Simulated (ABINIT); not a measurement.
## Optical-spectrum calculation, with input and output: Ta$_{2}$H (part 1 of 2)

System: Ta$_{2}$H (C222, 3 atoms in the cell).
Method: Kohn-Sham DFT of a periodic cell, PBEsol, PseudoDojo NC SR PBEsol v0.4.1 standard, no spin polarisation (ABINIT 10.8.3).

The structure derives from a Materials Project entry.

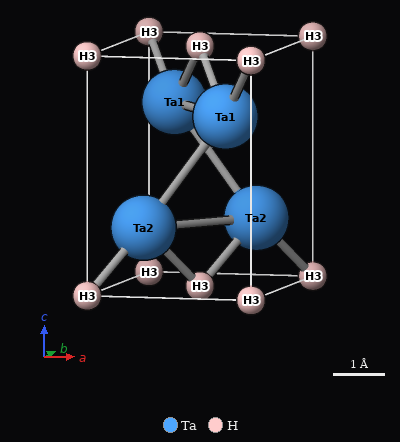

The input geometry (ball-and-stick view of the cell 2 times as large as that of the calculation, set on its symmetry axes, seen slightly off an axis; atoms are numbered from 1 in the order of the input). An atom can appear more than once, as a periodic image.

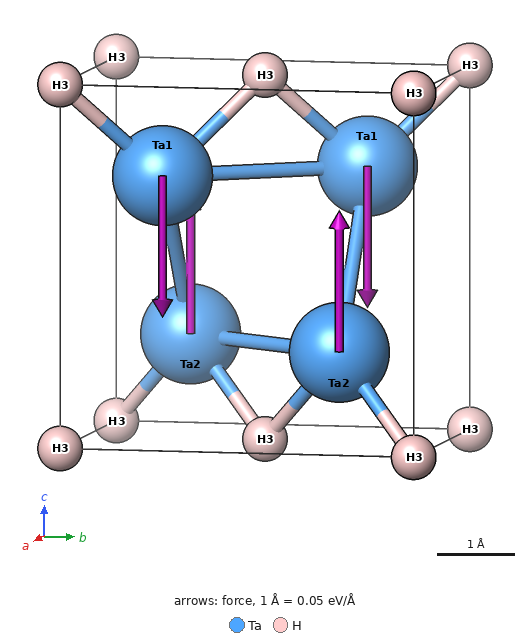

Forces on the atoms as pink arrows (ball-and-stick view of the cell 2 times as large as that of the calculation, set on its symmetry axes, seen slightly off an axis; atoms are numbered from 1 in the order of the input). The largest act on Ta1, Ta2 (0.09 eV/Å). The geometry is not a stationary point of this energy.

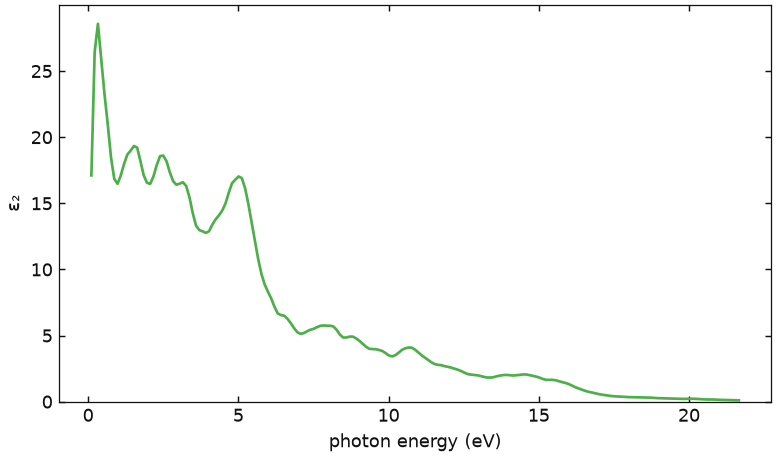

Imaginary part of the dielectric function (first component that the program prints). The highest peak, 28.6, lies at 0.33 eV.

These pictures come from the run below.

Input:
```
# Datasets
ndtset 3

# Pseudopotentials
pp_dirpath "./"
pseudos "Ta.upf, H.upf"

# Structure
structure "poscar:POSCAR"
natom 3
chkprim 0
chksymtnons 0
tolsym 1.0e-6

# Plane-wave basis
ecut 979.609905 eV
ecutsm 0.5

# k points
ngkpt 12 12 8
nshiftk 1
shiftk 0.0 0.0 0.0
istwfk *1

# Exchange and correlation
ixc -116133

# Bands and occupations
occopt 3
tsmear 0.00183747

# SCF cycle
nstep 80

# Output
iomode 3
prteig 0
prtebands 0

# Dataset 1: ground state
nband1 18
tolvrs1 1.0e-12
prtden1 1
prtwf1 0
kptopt1 1

# Dataset 2: empty bands at fixed density
iscf2 -3
getden2 1
nband2 24
nbdbuf2 4
tolwfr2 1.0e-12
nstep2 120
prtden2 0
kptopt2 1

# Dataset 3: wave functions and velocity matrix elements in the full zone
optdriver3 8
wfk_task3 "wfk_optics_fullbz"
getwfk3 2
nband3 20
kptopt3 1
prtevk3 1
inclvkb3 2
```

File POSCAR:
```
Ta2H
1.0
    1.6806104600     -2.3642812500      0.0000000000
    1.6806104600      2.3642812500      0.0000000000
    0.0000000000      0.0000000000      4.7794163300
Ta H
2 1
Direct
    0.5000000000      0.0000000000      0.7365904300  Ta
    0.0000000000      0.5000000000      0.2634095700  Ta
    0.0000000000      0.0000000000      0.0000000000  H
```

File optic.abi:
```
&FILES
 ddkfile_1 = 'runo_DS3_1_EVK.nc',
 ddkfile_2 = 'runo_DS3_2_EVK.nc',
 ddkfile_3 = 'runo_DS3_3_EVK.nc',
 wfkfile = 'runo_DS3_WFK.nc'
/
&PARAMETERS
 broadening = 0.007350,
 domega = 0.002,
 maxomega = 0.8,
 scissor = 0.000000,
 tolerance = 0.002
/
&COMPUTATIONS
 num_lin_comp = 3,
 lin_comp = 11,22,33,
 num_nonlin_comp = 0
/
```

Launched with:
```bash
abinit run.abi > log 2>&1
optic optic.abi > optic.log 2>&1
```

The program's output:
```
.Version 10.8.3 of ABINIT
 DATASET    1 : space group C2 2 2 (# 21); Bravais oC (1-face-center ortho.)
================================================================================
 Values of the parameters that define the memory need for DATASET  1.
     intxc =       0    ionmov =       0      iscf =       7    lmnmax =       8
     lnmax =       8     mgfft =      50  mpssoang =       4    mqgrid =    3001
     natom =       3  nloc_mem =       1    nspden =       1   nspinor =       1
    nsppol =       1      nsym =       4    n1xccc =    2501    ntypat =       2
    occopt =       3   xclevel =       2
       mpw =        2668          nfft =       45000          nkpt =         215
================================================================================
================================================================================

 DATASET    2 : space group C2 2 2 (# 21); Bravais oC (1-face-center ortho.)
================================================================================
 Values of the parameters that define the memory need for DATASET  2.
     intxc =       0    ionmov =       0      iscf =      -3    lmnmax =       8
     lnmax =       8     mgfft =      50  mpssoang =       4    mqgrid =    3001
     natom =       3  nloc_mem =       1    nspden =       1   nspinor =       1
    nsppol =       1      nsym =       4    n1xccc =    2501    ntypat =       2
    occopt =       3   xclevel =       2
       mpw =        2668          nfft =       45000          nkpt =         215
================================================================================
================================================================================

 DATASET    3 : space group C2 2 2 (# 21); Bravais oC (1-face-center ortho.)
================================================================================
 Values of the parameters that define the memory need for DATASET  3.
     intxc =       0    ionmov =       0      iscf =       7    lmnmax =       8
     lnmax =       8     mgfft =      50  mpssoang =       4    mqgrid =    3001
     natom =       3  nloc_mem =       1    nspden =       1   nspinor =       1
    nsppol =       1      nsym =       4    n1xccc =    2501    ntypat =       2
    occopt =       3   xclevel =       2
       mpw =        2668          nfft =       45000          nkpt =         215
================================================================================
================================================================================

--------------------------------------------------------------------------------
------------- Echo of variables that govern the present computation ------------
--------------------------------------------------------------------------------
 -outvars: echo values of preprocessed input variables --------
            acell      1.0000000000E+00  1.0000000000E+00  1.0000000000E+00 Bohr
              amu      1.80947900E+02  1.00794000E+00
          chkprim           0
      chksymtnons           0
             ecut      3.60000000E+01 Hartree
           ecutsm      5.00000000E-01 Hartree
           getden1          0
           getden2          1
           getden3          0
           getwfk1          0
           getwfk2          0
           getwfk3          2
             iscf1          7
             iscf2         -3
             iscf3          7
                       outvar_i_n : Printing only first  50 k-points.
              ixc     -116133
           jdtset        1    2    3
                       outvar_i_n : Printing only first  50 k-points.
         kptrlatt       12    0    0      0   12    0      0    0    8
          kptrlen      6.57791905E+01
            natom           3
            nband1         18
            nband2         24
            nband3         20
           nbdbuf1          0
           nbdbuf2          4
           nbdbuf3          0
           ndtset           3
            ngfft          30      30      50
             nkpt         215
            nstep1         80
            nstep2        120
            nstep3         80
             nsym           4
           ntypat           2
                       prtocc : prtvol=0, do not print more k-points.
                       prtocc : prtvol=0, do not print more k-points.
                       prtocc : prtvol=0, do not print more k-points.
           occopt           3
        optdriver1          0
        optdriver2          0
        optdriver3          8
           prtden1          1
           prtden2          0
           prtden3          1
        prtebands           0
           prteig           0
           prtevk1          0
           prtevk2          0
           prtevk3          1
            prtwf1          0
            prtwf2          1
            prtwf3          1
            rprim      3.1758934937E+00 -4.4678440471E+00  0.0000000000E+00
                       3.1758934937E+00  4.4678440471E+00  0.0000000000E+00
                       0.0000000000E+00  0.0000000000E+00  9.0317879054E+00
          spgroup          21
           tolsym      1.00000000E-06
           tolvrs1     1.00000000E-12
           tolvrs2     0.00000000E+00
           tolvrs3     0.00000000E+00
           tolwfr1     0.00000000E+00
           tolwfr2     1.00000000E-12
           tolwfr3     0.00000000E+00
           tsmear      1.83747000E-03 Hartree
            typat      1  1  2
         wfk_task1          0
         wfk_task2          0
         wfk_task3          7
                       outvars : Printing only first  50 k-points.
           xangst      8.4030523000E-01 -1.1821406250E+00  3.5204723297E+00
                       8.4030523000E-01  1.1821406250E+00  1.2589440003E+00
                       0.0000000000E+00  0.0000000000E+00  0.0000000000E+00
            xcart      1.5879467469E+00 -2.2339220236E+00  6.6527285369E+00
                       1.5879467469E+00  2.2339220236E+00  2.3790593685E+00
                       0.0000000000E+00  0.0000000000E+00  0.0000000000E+00
             xred      5.0000000000E-01 -2.4705422469E-18  7.3659043000E-01
                      -2.4705422469E-18  5.0000000000E-01  2.6340957000E-01
                       0.0000000000E+00  0.0000000000E+00  0.0000000000E+00
            znucl       73.00000    1.00000

================================================================================

 chkinp: Checking input parameters for consistency, jdtset=   1.

 chkinp: Checking input parameters for consistency, jdtset=   2.

 chkinp: Checking input parameters for consistency, jdtset=   3.

================================================================================
== DATASET  1 ==================================================================

--- !DatasetInfo
iteration_state: {dtset: 1, }
dimensions: {natom: 3, nkpt: 215, mband: 18, nsppol: 1, nspinor: 1, nspden: 1, mpw: 2668, }
cutoff_energies: {ecut:  36.0, pawecutdg:  -1.0, }
electrons: {nelect:   2.70000000E+01, charge:   0.00000000E+00, occopt:   3.00000000E+00, tsmear:   1.83747000E-03, }
meta: {optdriver: 0, ionmov: 0, optcell: 0, iscf: 7, paral_kgb: 0, }
...

 Real(R)+Recip(G) space primitive vectors, cartesian coordinates (Bohr,Bohr^-1):
 R(1)=  3.1758935 -4.4678440  0.0000000  G(1)=  0.1574360 -0.1119108  0.0000000
 R(2)=  3.1758935  4.4678440  0.0000000  G(2)=  0.1574360  0.1119108  0.0000000
 R(3)=  0.0000000  0.0000000  9.0317879  G(3)=  0.0000000  0.0000000  0.1107200
 Unit cell volume ucvol=  2.5631125E+02 bohr^3
 Angles (23,13,12)=  9.00000000E+01  9.00000000E+01  1.09187016E+02 degrees

 getcut: wavevector=  0.0000  0.0000  0.0000  ngfft=  30  30  50
         ecut(hartree)=     36.000   => boxcut(ratio)=   2.02630

--- Pseudopotential description ------------------------------------------------
- pspini: atom type   1  psp file is ./Ta.upf
  73.00000  13.00000  180301                  znucl, zion, pspdat
12 -116133 3 -1 1432                          pspcod,pspxc,lmax,lloc,mmax
     nproj     2     2     2     2

- pspini: atom type   2  psp file is ./H.upf
   1.00000   1.00000  180301                  znucl, zion, pspdat
12 -116133 1 -1 1180                          pspcod,pspxc,lmax,lloc,mmax
     nproj     2     1     0     0

   1.18182958E+03                                ecore*ucvol(ha*bohr**3)
--------------------------------------------------------------------------------

================================================================================

--- !BeginCycle
iteration_state: {dtset: 1, }
solver: {iscf: 7, nstep: 80, nline: 4, wfoptalg: 0, }
tolerances: {tolvrs: 1.00E-12, }
...

     iter   Etot(hartree)      deltaE(h)  residm     vres2
 ETOT  1  -130.69145268115    -1.307E+02 1.658E-01 5.690E+01
 ETOT  2  -130.75908199443    -6.763E-02 5.318E-02 1.993E+00
 ETOT  3  -130.75957883676    -4.968E-04 1.005E-02 1.891E-02
 ETOT  4  -130.75958272011    -3.883E-06 8.358E-03 3.804E-04
 ETOT  5  -130.75958278041    -6.030E-08 9.946E-03 1.904E-05
 ETOT  6  -130.75958278319    -2.781E-09 3.225E-03 2.369E-07
 ETOT  7  -130.75958278326    -6.946E-11 2.445E-03 4.859E-09
 ETOT  8  -130.75958278326    -1.648E-12 1.836E-03 2.305E-10
 ETOT  9  -130.75958278326     2.558E-12 1.033E-03 5.254E-12
 ETOT 10  -130.75958278326    -2.416E-12 1.034E-03 1.554E-14

 At SCF step   10       vres2   =  1.55E-14 < tolvrs=  1.00E-12 =>converged.
```

The ABINIT run behind this (3 atoms in its input) took 6.3 min of wall time on one thread of AMD EPYC 9R45 (Zen 5). The host was shared with other jobs.
